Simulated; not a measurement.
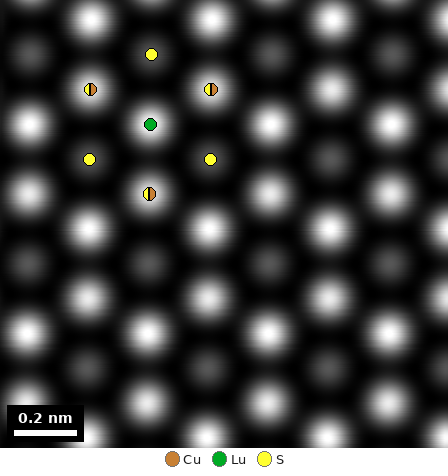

Integrated-DPC-like image of LuCuS₂ (P3m1, No. 156) along [001]. Simulated as the projected potential of neutral atoms (B = 0.5 Å²) blurred by a 0.94 Å probe, the thin-sample limit of integrated differential phase contrast. A slight drift was added. Atomic positions: the end point of a relaxation with the program, DFT PBE, scalar-relativistic, plane waves, PAW.

Coloured dots in one corner mark the columns of the model.

> What can be read from this image?

The projected structure repeats with a cell of 3.86 × 3.86 Å, 120°; columns of different content but nearly equal brightness can make the image look more symmetric. The brightest columns (by a small margin) hold 1 Lu per repeat; in falling brightness follow 1 Cu + 1 S (about 90 %), 1 S (about 35 %). Brightness is counted from the darkest point of the image. The shortest distance between visible columns is 2.23 Å in projection. Along the beam the structure repeats every 6.10 Å (by the cell; the image doesn't show it).

Cost: the PBE cell relaxation behind this (4 atoms in its input) took 2.4 min (wall time) on 2 threads of Arm Neoverse N1, with a peak memory of 0.47 GiB. The host was shared, so the time is rough. The program was a development build.
